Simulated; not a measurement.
Scan of the smearing width.
TaO2 (P4_2/mnm, 6 atoms in the cell); DFT PBE, scalar-relativistic, plane waves, PAW; cutoff 420 eV, 4×4×6 k-mesh, Gaussian smearing.
ΔE is the free energy less its value at the smallest setting, 0.01 eV.
Dashed lines or grey bands mark the tolerance: 1 meV/atom.
On logarithmic panels, open markers lie below the reference value and filled ones above.
Values: 0.4 eV, 0.2 eV, 0.1 eV, 0.05 eV and 0.01 eV.

**How do the results converge (to 1 meV/atom)?**

The free energy is within 1 meV/atom of the smallest setting's value from 0.05 eV down. It is off by 20 meV/atom at 0.4 eV, 5.5 meV/atom at 0.2 eV and 1.2 meV/atom at 0.1 eV (always below it). The free energy falls with the width because it holds the −TS term of the fractional occupations.

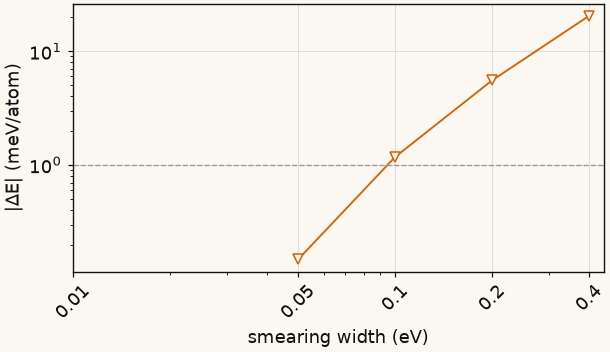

Run times: 5 timed runs behind this (PBE single point; inputs of 6 atoms) needed 2.6 to 3.4 s of wall time each (median 3.1 s), on one thread of Arm Neoverse V1 or Intel Xeon at 2.7 GHz. The hosts were shared with other jobs. The program was a development build.
